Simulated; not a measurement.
## Geometry relaxation of Ta (part 1 of 3)

System: Ta (slab, 16 atoms in the cell).
Method: DFT PBE+D3(BJ), scalar-relativistic, plane waves, PAW, no spin polarisation.

The structure derives from an entry of the Crystallography Open Database. The input holds or restrains some coordinates. It belongs to a series of runs on one base structure; here: clean slab, lower half held. Figures and captions count atoms from 1; the log counts them from 0 in places.

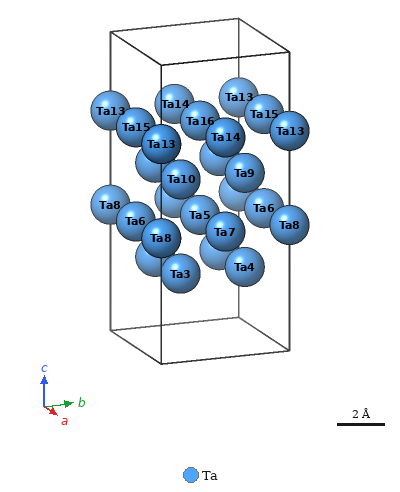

**Figure 1.** The starting structure (spheres-only view of the cell of the calculation, with the vacuum cut short, seen slightly off an axis; atoms are numbered from 1 in the order of the input). An atom can appear more than once, as a periodic image.

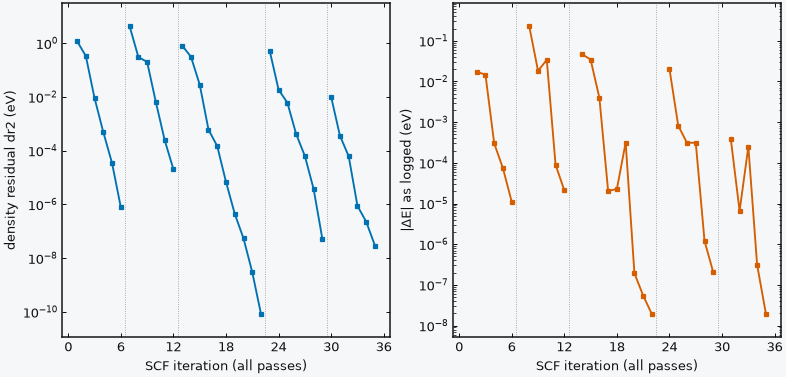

**Figure 2.** Convergence of the self-consistent field: density residual dr2 and size of the energy change against the SCF iteration. The dotted lines part the SCF passes of the relaxation: geometry steps, rejected trials and re-solves on a re-selected basis. The 5 passes take 6 to 10 iterations each, 35 in all.

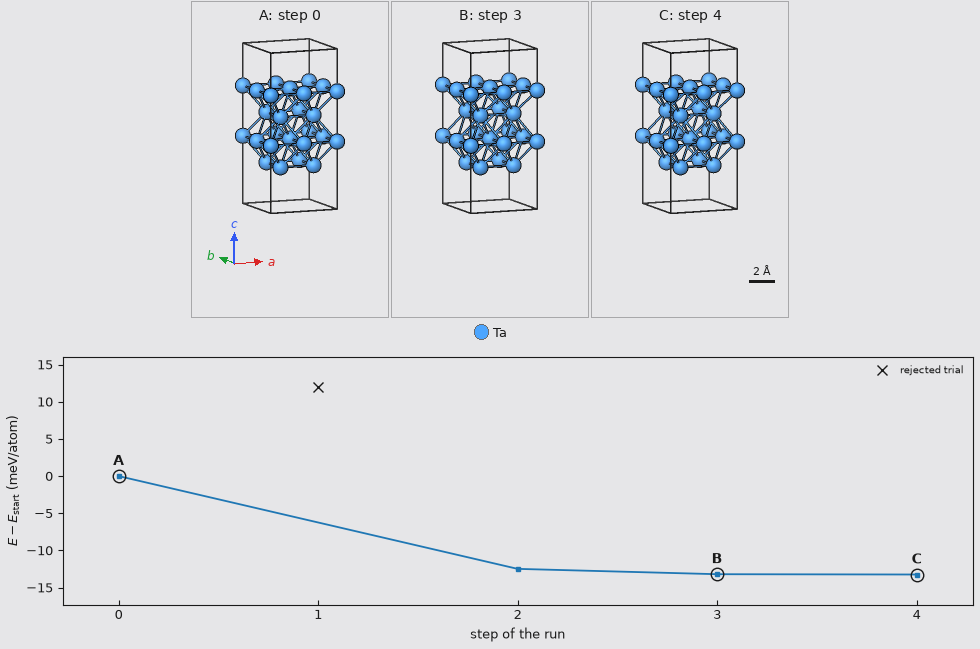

**Figure 3.** Frames of the restrained relaxation (ball-and-stick view of the cell of the calculation, with the vacuum cut short, seen slightly off an axis) above the curves, on which the letters mark them (the first geometry is step 0 here and step 1 in the log).

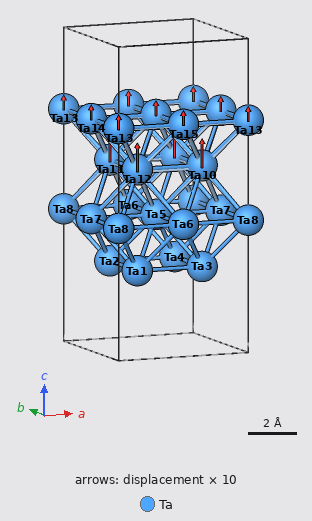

**Figure 4.** Start (faint) and end (solid) with the displacements as red arrows, magnified 10 times (ball-and-stick view of the cell of the calculation, with the vacuum cut short, seen slightly off an axis). Over 4 geometry steps the energy falls by 13.2 meV per atom. Largest force component left free by the constraints: 1 eV/Å at the start, 0.0016 eV/Å at the end. The line search rejected the trial step at point 1 (counted from 0) and went back. The largest moves, 0.13 Å, are those of Ta9, Ta10, Ta11 and Ta12. The cell stays as it was. Among the contacts that change: Ta5–Ta10 2.957 → 3.049 Å, Ta10–Ta13 2.957 → 2.915 Å. (Atoms are counted from 1 in the order of the input.)

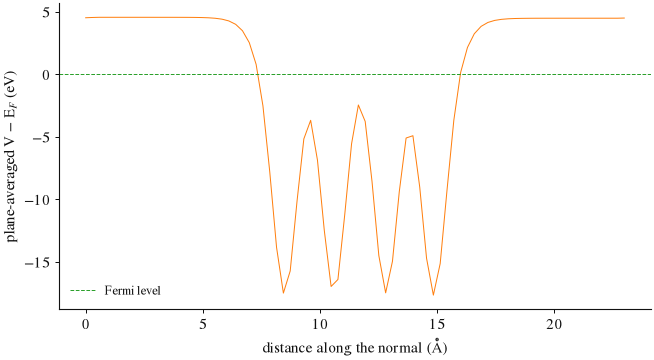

**Figure 5.** Plane average of the electrostatic potential energy of an electron across the cell, from the Fermi level. The vacuum level lies 4.48 eV above the Fermi level on the upper side and 4.55 eV on the lower.

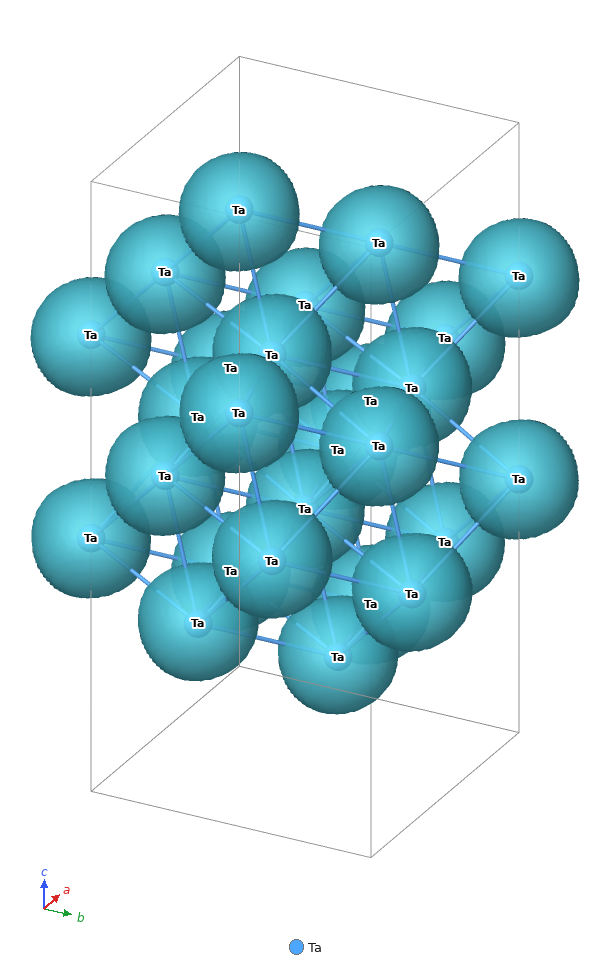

**Figure 6.** Isosurface of the valence charge density (pseudo) at 0.4 e/Å³ (cyan), seen at an oblique angle. Sticks mark near contacts. At this value the density breaks into separate islands; it holds about 75 % of the electrons treated as valence (semicore included). It is pinched off along the Ta–Ta (2.92 Å), Ta–Ta (2.96 Å) and Ta–Ta (3.05 Å) contacts. On the grid the lowest density along these lines, outside the cores, is 0.29 e/Å³ (Ta–Ta, 2.92 Å), 0.28 e/Å³ (Ta–Ta, 2.96 Å) and 0.25 e/Å³ (Ta–Ta, 3.05 Å). The fields are those of the smooth PAW valence density.

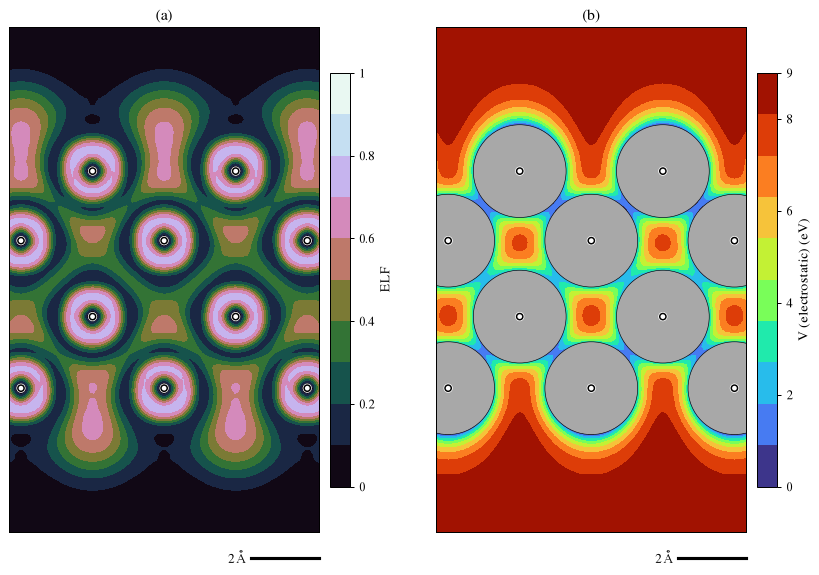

**Figure 7.** (a) electron localisation function; (b) electrostatic potential energy of an electron on the (110) plane of the calculation cell, a cut from vacuum to vacuum. Circles mark the nuclei in the plane (Ta). Grey discs, where drawn, cover atomic cores. Atoms in the plane: Ta. Ta–Ta (2.92 Å): the ELF is about 0.30 at the midpoint (no shared electron pair). Ta–Ta (2.96 Å): the ELF is about 0.30 at the midpoint (no shared electron pair). The strong features right at Ta lie inside the PAW spheres (semicore, d or f shells) and say nothing about bonding.

The input and output of the run follow.

Input:
```yaml
crystal:
  lattice:
    - [5.9136804081, 0.0, 0.0]
    - [0.0, 5.9136804081, 0.0]
    - [0.0, 0.0, 23.2724052775]
  atoms:
    - { symbol: Ta, position: [0.25, 0.25, 0.3652394284] }
    - { symbol: Ta, position: [0.25, 0.75, 0.3652394284] }
    - { symbol: Ta, position: [0.75, 0.25, 0.3652394284] }
    - { symbol: Ta, position: [0.75, 0.75, 0.3652394284] }
    - { symbol: Ta, position: [0.5, 0.5, 0.4550798095] }
    - { symbol: Ta, position: [0.5, 0.0, 0.4550798095] }
    - { symbol: Ta, position: [0.0, 0.5, 0.4550798095] }
    - { symbol: Ta, position: [0.0, 0.0, 0.4550798095] }
    - { symbol: Ta, position: [0.75, 0.75, 0.5449201905] }
    - { symbol: Ta, position: [0.75, 0.25, 0.5449201905] }
    - { symbol: Ta, position: [0.25, 0.75, 0.5449201905] }
    - { symbol: Ta, position: [0.25, 0.25, 0.5449201905] }
    - { symbol: Ta, position: [0.0, 0.0, 0.6347605716] }
    - { symbol: Ta, position: [0.0, 0.5, 0.6347605716] }
    - { symbol: Ta, position: [0.5, 0.0, 0.6347605716] }
    - { symbol: Ta, position: [0.5, 0.5, 0.6347605716] }
basis:
  ecutwfc: 420
kpoints:
  mp_grid: { grid: [5, 5, 1] }
hamiltonian:
  xc: pbe
  dispersion: d3bj
scf:
  occupations: { method: gaussian, width: 0.1 }
output:
  forces: true
  eigenvalues: true
  write_density: true
  write_potential: true
  elf: true
  volumetric_format: npy
relax:
  adjacent_minimum: "off"
  f_tol: 0.03
  max_steps: 70
  constraints: [{ sites: [0, 1, 2, 3, 4, 5, 6, 7] }]
efield:
  axis: 3
  dipole_correction: true
  ramp_width: 0.04
```

Command:
```bash
dft run input.yaml --threads 2 --pin off --max-ram 5120MiB --backend cpu --events-out ev --progress --plain --runs-dir out
```

Log:
```
Engine: dft, x86_64-unknown-linux-gnu
Pseudopotentials: kind: paw
Pseudopotential: Ta, paw, valence charge 13, recommended cutoff 420 eV (normal), Ta.paw
Functional definition: PBE
  parameter kappa = 0.804
  parameter beta = 0.06672455060314922
  exchange = pbe_x(kappa = kappa, mu = beta*pi^2/3)
  correlation = pbe_c(beta = beta)
Crystal: 16 atoms, lattice volume = 813.874 Å³
Basis set: ecut = 420 eV, 15809 PW (Γ), exchange–correlation on 80×80×320 points (8 copies of the dense FFT grid, shifted against one another)
Bands: 125, of which v1, the nominal top of the filled ones, is band 104 counted from 1 (103 counted from 0)
Symmetry: 32 space group operations
k-points: 6 of 25
Non-local potential: Ta, projectors of the file, l = 0: 3, l = 1: 2, l = 2: 2, l = 3: 1
PAW form: soft (Blöchl's): semilocal exchange-correlation on the pseudo side does not see the compensation charge
PAW one-centre angular grid: Ta, 590 points (default); XC on 64 Gauss nodes
Initial density: superposition of atomic densities (neutral atoms: chi_scale 0, normalization atom), corrected by the library's trained network
Initial wavefunctions: pseudopotential atomic-orbital guess
Functional: x = pbe(κ = 0.804, μ = 0.2195149727645171), c = pbe(β = 0.06672455060314922)
SCF iter   1: F=—  HF=-158909.030964 eV  |F-HF|=—  |Δ(HF+E_count)|=         —  Δρ=5.09e-3  dr2=1.20e0  ethr=1.77e-3  p=0.000 e·Å  D=1.49e-15 V/Å  ΔV_dip=-0.00 eV  dr2_dipole=2.22e-7  V_vac-E_F(+/−)=4.13/4.13 eV  ⟨swp⟩=10.5  Hψ=3628  notcnv=0
efield: sawtooth ramp at fractional position 0.9800 (placed from the atoms, in the widest stretch of the axis that holds none; the zero of the levels goes with the place), width 0.0400; the density the first Hamiltonian is built on has a dipole p = 0.000 e·Å; the dipole correction subtracts the counter field D = 1.49e-15 V/Å, which shifts the + side's vacuum level by -0.00 eV against the − side's; the planar-averaged density in the ramp window peaks in size at 2.7e-5 e/Å³
preconditioner: auto → LDOS  [metal: Δε(μ)=0.068 eV  Ē_g=3.286 eV  σ=0.100 eV  W_gap=0.36  n_scr=132 (ndim 8)  ℏωp=11.6 eV  f_vac=0.544  D(μ)=17.51/eV (n_scr^D=102)  β→1.0]
SCF iter   2: F=—  HF=-158909.013744 eV  |F-HF|=—  |Δ(HF+E_count)|=   1.72e-2  Δρ=1.73e-3  dr2=3.37e-1  ethr=5.77e-4  p=-0.000 e·Å  D=-3.36e-5 V/Å  ΔV_dip=0.00 eV  dr2_dipole=1.39e-6  V_vac-E_F(+/−)=4.71/4.71 eV  ⟨swp⟩=2.3  Hψ=1030  notcnv=0  defer=40
SCF iter   3: F=—  HF=-158908.998949 eV  |F-HF|=—  |Δ(HF+E_count)|=   1.48e-2  Δρ=6.19e-4  dr2=9.06e-3  ethr=1.62e-4  p=0.000 e·Å  D=8.35e-6 V/Å  ΔV_dip=-0.00 eV  dr2_dipole=1.54e-9  V_vac-E_F(+/−)=4.50/4.50 eV  ⟨swp⟩=2.0  Hψ=900  notcnv=0  defer=40
SCF iter   4: F=—  HF=-158908.998649 eV  |F-HF|=—  |Δ(HF+E_count)|=   3.00e-4  Δρ=2.07e-4  dr2=4.88e-4  ethr=4.35e-6  p=-0.000 e·Å  D=-2.83e-6 V/Å  ΔV_dip=0.00 eV  dr2_dipole=5.63e-9  V_vac-E_F(+/−)=4.55/4.55 eV  ⟨swp⟩=3.0  Hψ=1035  notcnv=0  defer=16
SCF iter   5: F=—  HF=-158908.998722 eV  |F-HF|=—  |Δ(HF+E_count)|=   7.34e-5  Δρ=5.35e-5  dr2=3.41e-5  ethr=2.35e-7  p=0.000 e·Å  D=9.50e-7 V/Å  ΔV_dip=-0.00 eV  dr2_dipole=6.08e-10  V_vac-E_F(+/−)=4.55/4.55 eV  ⟨swp⟩=3.3  Hψ=1314  notcnv=0  defer=16
SCF iter   6: F=-158908.998734 eV  HF=-158908.998733 eV  |F-HF|=1.16e-6  |Δ(HF+E_count)|=   1.10e-5  Δρ=1.44e-5  dr2=7.71e-7  ethr=1.08e-8  p=-0.000 e·Å  D=-4.59e-7 V/Å  ΔV_dip=0.00 eV  dr2_dipole=8.66e-11  V_vac-E_F(+/−)=4.55/4.55 eV  ⟨swp⟩=26.5  Hψ=8609  notcnv=0
SCF 1 converged in 6 iterations: F = -158908.998734 eV  dr2 = 7.71e-7
  Residual-converged pass: ⟨swp⟩=1.2  Hψ=776  notcnv=0  max |occ|·‖R‖ = 6.9e-9 eV (tolerance 1.0e-8 eV)  dr2=7.71e-7  dr2_onsite=1.10e-8  max |Δocc| = 1.2e-10
  greatest PAW one-centre occupation: 0.999 electrons in one spin orbital (limit 2), on the Ta atom at site 3 (counted from 0), in its partial waves of l = 0
relax step   1: F+E_penalty+E_count = -158908.99873423 eV  Δ(F+E_penalty+E_count) = +0.000e0 eV  max|allowed force component| = 1.045e0 eV/Å  Δτ_max = 0.0000 Å  (6 SCF iters, dr2 threshold 2.25e-5 eV, accepted)
Initial density: handed on by an earlier stage of this run
Initial wavefunctions: those handed on with the density
iter 1 solved again at ethr=2.06e-3 eV; its pass at ethr=3.10e-3 eV (dr2=4.29e0 eV) is discarded
```
